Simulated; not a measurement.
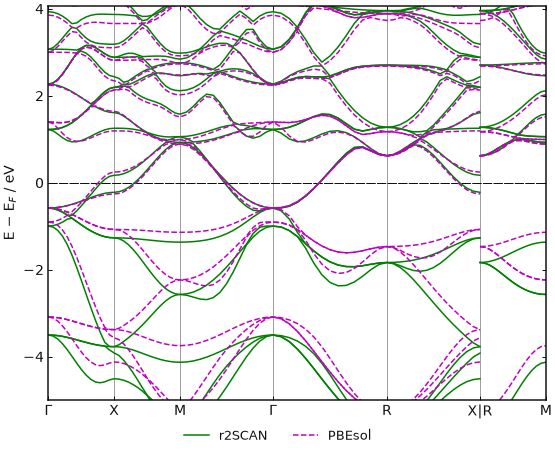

Band structures of Sc₃InN, space group Pm-3m, 5 atoms in the cell, by two methods on the same cell. Each is counted from its own Fermi level.

What changes from one method to the other?

Both give a metal. The 6 bands that come within 1 eV of the Fermi level differ by 0.14 eV on average and by 0.39 eV at most (between Γ and X).

Settings. r2SCAN: DFT r2SCAN, scalar-relativistic, plane waves, PAW, no spin polarisation, 8×8×8 k mesh, 500 eV cutoff, Gaussian smearing of 0.1 eV. PBEsol: DFT PBEsol, scalar-relativistic, plane waves, PAW, no spin polarisation, 8×8×8 k mesh, 420 eV cutoff, Gaussian smearing of 0.1 eV.

The electron count is odd and the run has no spin polarisation, so a magnetic state may lie lower.

Wall times with 5 atoms in the input: PBEsol single point, 55 s; r2SCAN single point, 81 s. They ran on one thread of Arm Neoverse V2. Each time covers all that its run computed. The hosts were shared with other jobs. The program was a development build.
